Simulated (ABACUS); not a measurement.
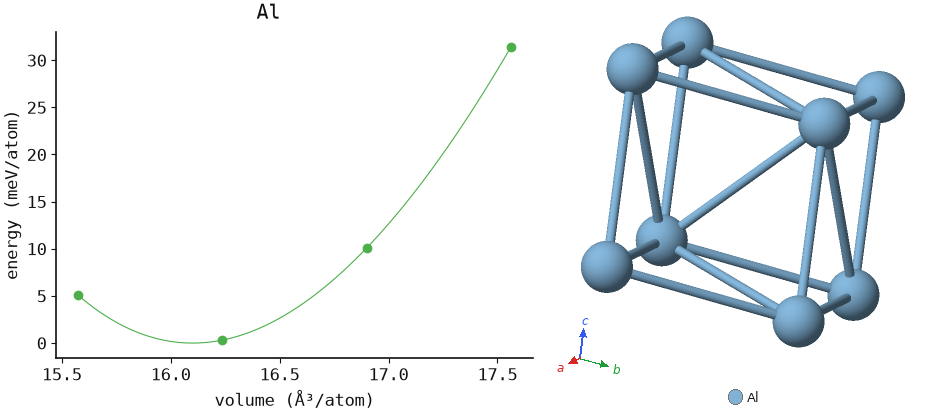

The picture above shows the energy against volume for Al, space group P-1 (No. 2). The conventional cell is drawn beside the plot.

The given structure:
```
Al
1.0
    -0.02046    1.97065    2.04383
     2.00266    0.00997    2.01341
     2.05929    1.99687   -0.04667
Al
1
Direct
  0.00000 0.00000 0.00000
```

Computed with ABACUS 3.10.1: DFT in plane waves or numerical atomic orbitals with pseudopotentials, no spin polarisation; energies at scaled volumes of the given cell, shape and fractions fixed, counted from the fit's minimum, third-order Birch-Murnaghan fit. Level: PBEsol with D3.

- k mesh: 8×8×8
- occupations: Fermi–Dirac
- smearing width: 0.05 eV
- potentials: PseudoDojo NC SR 0.4.1 PBE standard
- wave cutoff: 1361 eV
- density cutoff: 5442 eV
- program settings: basis DZP

This calculation gives: equilibrium volume 16.10 Å³/atom and bulk modulus 89.2 GPa.

Now the level changes from PBEsol with D3 to PBEsol with D3(BJ). What happens?

The equilibrium volume falls from 16.10 to 15.81 Å³/atom (−1.8 %) and the bulk modulus rises from 89.2 to 93.4 GPa (+4.7 %).

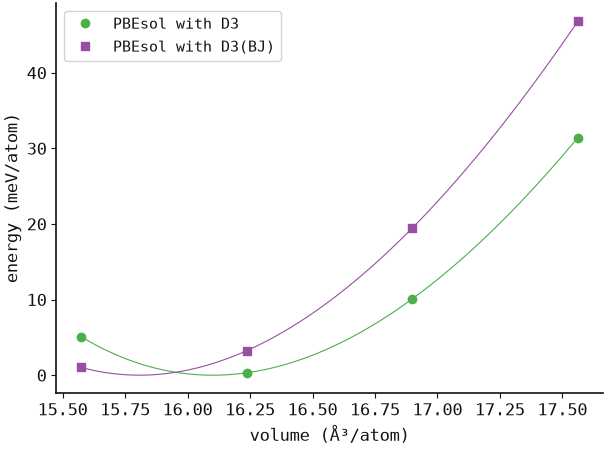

The two results together.

For both, limits of the calculation: coarse k mesh; home made orbitals; the atomic fractions, and in a volume scan the shape, are frozen while scaling, which makes layered, chain and framework solids too stiff.

V0 and the bulk modulus come from third-order Birch–Murnaghan fits.

Wall times: PBEsol+D3(BJ) equation of state (5 runs), 4.9 to 23 s each; PBEsol+D3 equation of state (5 runs), 5.8 to 26 s each. They ran on 4 MPI ranks of Intel Xeon Platinum 8375C (Ice Lake). Launch command: `OMP_NUM_THREADS=1 mpirun -np 4 abacus > log`. The times give a sense of scale, and aren't a controlled comparison. The hosts were shared, so the times are rough.
